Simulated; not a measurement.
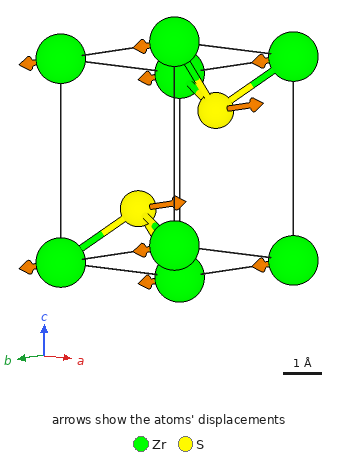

The lowest optical mode of a crystal of ZrS$_{2}$ relaxed at 2 GPa, space group P-3m1 (No. 164), at the zone centre. The orange arrows are the displacements of the atoms (eigenvector over the root of the mass), of arbitrary overall length and sign. Style: ball-and-stick. Shown: the cell of the calculation, from a free direction.

Computed with an electronic-structure code, DFT PBEsol, scalar-relativistic, plane waves, PAW.

Input file:
```yaml
crystal:
  lattice:
    - [3.5916271711, 0.0, 0.0]
    - [-1.7958135856, 3.1104403711, 0.0]
    - [0.0, 0.0, 5.6089617131]
  atoms:
    - { symbol: Zr, position: [0.0, 0.0, 0.0] }
    - { symbol: S, position: [0.3333333333, 0.6666666667, 0.260812411] }
    - { symbol: S, position: [0.6666666667, 0.3333333333, 0.739187589] }
basis:
  ecutwfc: 420
kpoints:
  mp_grid: { grid: [12, 12, 6] }
hamiltonian:
  xc: pbesol
scf:
  occupations: { method: fixed }
output:
  eigenvalues: true
phonons:
  method: dfpt
  dielectric: true
  rigid_motions: translations
  eigenvectors: true
```

Command:
```bash
dft run input.yaml --threads 1 --pin off --max-ram 3072MiB --backend cpu --events-out ev --progress --plain --runs-dir out
```

Frequencies are those without the non-analytic (LO–TO) term.

Q: Is this crystal at a minimum with respect to the drawn distortion?

A: Yes: this softest mode has a real frequency, and so have all others here. That speaks for this wave vector alone: the rest of the zone isn't judged here. This is the E_u mode (doubly degenerate; one member of the set is drawn) at 167 cm⁻¹, the lowest optical level, infrared-active by symmetry. The S sublattice moves against the Zr sublattice, along b; the kinetic energy is shared as S 59 %, Zr 41 %. Its infrared intensity is 60 (D/Å)²/amu for the set.

Timing: the PBEsol phonon run behind this took 2.7 min (wall time) on one thread of Intel Xeon Platinum 8488C (Sapphire Rapids), with a peak memory of 1.3 GiB. The host was shared, and the program was a development build.
